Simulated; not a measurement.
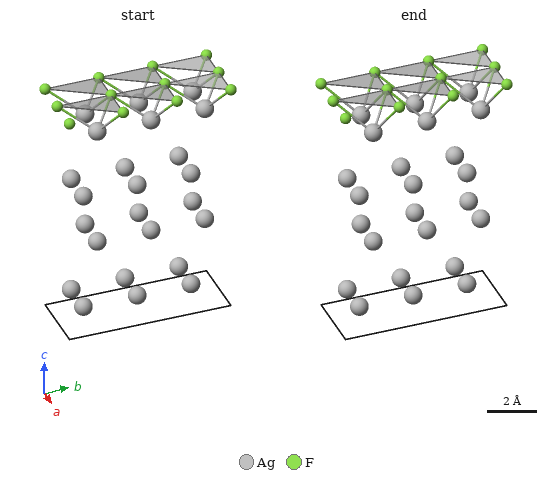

The structure of a slab of composition Ag4F (cut from the P6_3/mmc phase) before (left) and after (right) a constrained relaxation, at one scale.

Style: polyhedral. Shown: the 2 × 3 repeat of the cell, outlined in the plane, without the vacuum, slightly off an axis.

Case: F put at a hollow Ag-Ag-Ag site. The slab is the (0 0 1) face of Ag with F on it. 2 atoms are held fixed.

Method: DFT r2SCAN, scalar-relativistic, plane waves, PAW. Settings: plane-wave cutoff 500 eV; k-point mesh 12 × 12 × 1; occupations gaussian; smearing width 0.1 eV; no spin polarisation; dipole correction; atoms relaxed in a fixed cell; force threshold 0.03 eV/Å; at most 70 steps.

> Describe what moved and what it gained.

The atom that moves furthest is the F atom (0.23 Å along the normal (+c)). By element the largest moves are F 0.23 Å, Ag 0.05 Å. The cell doesn't change. Among the contacts that change: Ag–F 2.027 → 2.198 Å, Ag–Ag 2.890 → 2.832 Å, Ag–Ag 2.879 → 2.895 Å. Bond angles that change, for instance: F–Ag–F 91.5° → 82.7°, Ag–F–Ag 91.5° → 82.7°. The energy falls by 0.521 eV per cell of the calculation in 3 geometry steps. The largest force component goes from 4.1 to 0.014 eV/Å.

Limits of the set-up: the cell has an odd number of electrons but was run without spin polarisation; the periodic images lie only 2.9 Å apart, so the values are limited by the cell's size.

The r2SCAN relaxation behind this (5 atoms in its input) needed 1.7 min of wall time on 2 threads of Intel Xeon Platinum 8488C (Sapphire Rapids), with a peak memory of 0.99 GiB. Launch command: `dft run input.yaml --threads 2 --pin off --max-ram 5120MiB --backend cpu --events-out ev --progress --plain --runs-dir out`. The host was shared, so the time is rough. The program was a development build.
